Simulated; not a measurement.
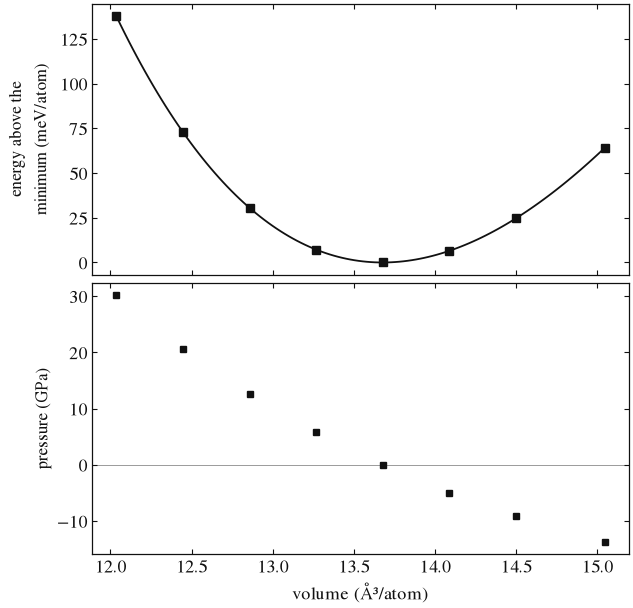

Plotted: energy above the minimum and pressure against volume for Al₂Ru, space group I4/mmm (No. 139).

Cell as given: a = 4.755 Å, b = 4.755 Å, c = 4.755 Å, α = 141.68°, β = 141.68°, γ = 55.32°; 3 atoms.

Method: third-order Birch-Murnaghan fit to density functional energies at scaled volumes of the given relaxed cell, shape and atoms relaxed at each volume (as far as symmetry leaves them free); energies count from the fitted minimum; plane waves with PAW datasets, Γ-centred k mesh. Level: PBEsol, no spin polarisation.

wave cutoff 420 eV; k mesh 18×18×18; occupations Gaussian; smearing width 0.1 eV.

Q: How stiff is the solid, and where is its volume at rest?

A: A third-order Birch–Murnaghan fit gives V0 = 13.68 Å³/atom, B0 = 178 GPa and B′ = 4.4.

Q: How does the pressure vary with volume?

A: It falls from 30.13 GPa at volume 12.036 Å³/atom to −13.70 GPa at 15.045 Å³/atom, and changes sign near 13.68 Å³/atom.

The computed values:

```json
{"volume (Å³/atom)": "12.036", "energy above the minimum (meV/atom)": "137.6", "pressure (GPa)": "30.13"}
{"volume (Å³/atom)": "12.447", "energy above the minimum (meV/atom)": "72.9", "pressure (GPa)": "20.67"}
{"volume (Å³/atom)": "12.857", "energy above the minimum (meV/atom)": "30.5", "pressure (GPa)": "12.64"}
{"volume (Å³/atom)": "13.267", "energy above the minimum (meV/atom)": "7.2", "pressure (GPa)": "5.80"}
{"volume (Å³/atom)": "13.678", "energy above the minimum (meV/atom)": "0.0", "pressure (GPa)": "0.00"}
{"volume (Å³/atom)": "14.088", "energy above the minimum (meV/atom)": "6.5", "pressure (GPa)": "-4.94"}
{"volume (Å³/atom)": "14.498", "energy above the minimum (meV/atom)": "24.7", "pressure (GPa)": "-9.12"}
{"volume (Å³/atom)": "15.045", "energy above the minimum (meV/atom)": "64.0", "pressure (GPa)": "-13.70"}
```

Wall time of the runs with 3 atoms in the input, where recorded: PBEsol cell relaxation, 73 s; PBEsol fixed-volume relaxation (7 runs), 28 s to 3 min each. They ran on one thread of various AMD EPYC and Intel Xeon processors. Launch command of the longest: `dft run input.yaml --threads 1 --pin off --max-ram 2560MiB --backend cpu --events-out ev --progress --plain --runs-dir out`. This isn't a like-for-like benchmark. The hosts were shared, so the times are rough. The program was a development build.
